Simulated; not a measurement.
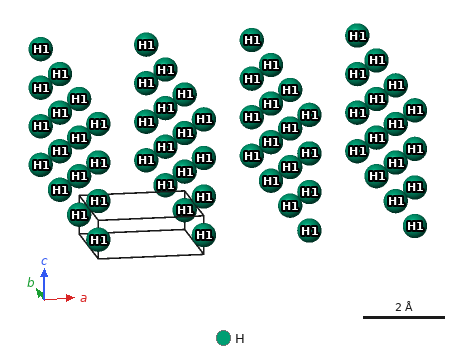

Reference structure: a symmetric starting cell of H. A ball-and-stick model of the cell of the calculation, repeated 3 × 3 × 4 with one cell outlined, seen slightly off an axis.

These are results of an electronic-structure code, DFT PBEsol, scalar-relativistic, plane waves, PAW, not measurements. Set-up: plane-wave cutoff 420 eV; k-point mesh 14 × 14 × 34; occupations gaussian; smearing width 0.05 eV; no spin polarisation.

Now this is done to it. All lengths are scaled by +1.7 % (volume +5.1 %), the atoms keeping their fractional coordinates. No relaxation follows. The starting cell wasn't computed here and needn't be at equilibrium, so pressure and forces aren't due to the change alone.

The input:
```yaml
crystal:
  lattice:
    - [2.6938877058, 0.0, 0.0]
    - [0.0, 2.6938877058, 0.0]
    - [0.0, 0.0, 0.9968671518]
  atoms:
    - { symbol: H, position: [0.0, 0.0, 0.5] }
basis:
  ecutwfc: 420
kpoints:
  mp_grid: { grid: [14, 14, 34] }
hamiltonian:
  xc: pbesol
scf:
  occupations: { method: gaussian, width: 0.05 }
output:
  forces: true
  stress: true
  eigenvalues: true
```

Run as
```bash
dft run input.yaml --threads 1 --pin off --max-ram 1331MiB --backend cpu --events-out ev --progress --plain --runs-dir out
```

### What is the effect?

The space group stays P4/mmm (No. 123). The pressure is 0.0 GPa (not all of it need come from the change, since the unchanged cell can be under pressure at this level too). The principal stresses (compression positive) are −1.7 GPa along c and 0.8 GPa across it. All forces vanish by symmetry.

Drawn alike, the variant:

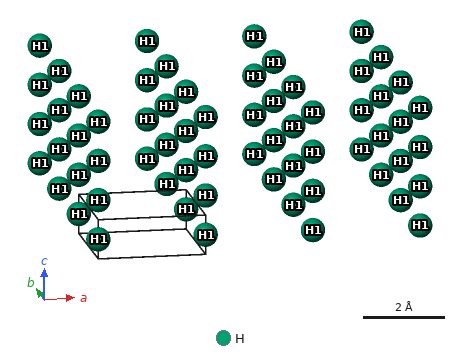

Time and hardware: the PBEsol single point behind this took 5.3 s of wall time on one thread (processor not recorded). The program was a development build.
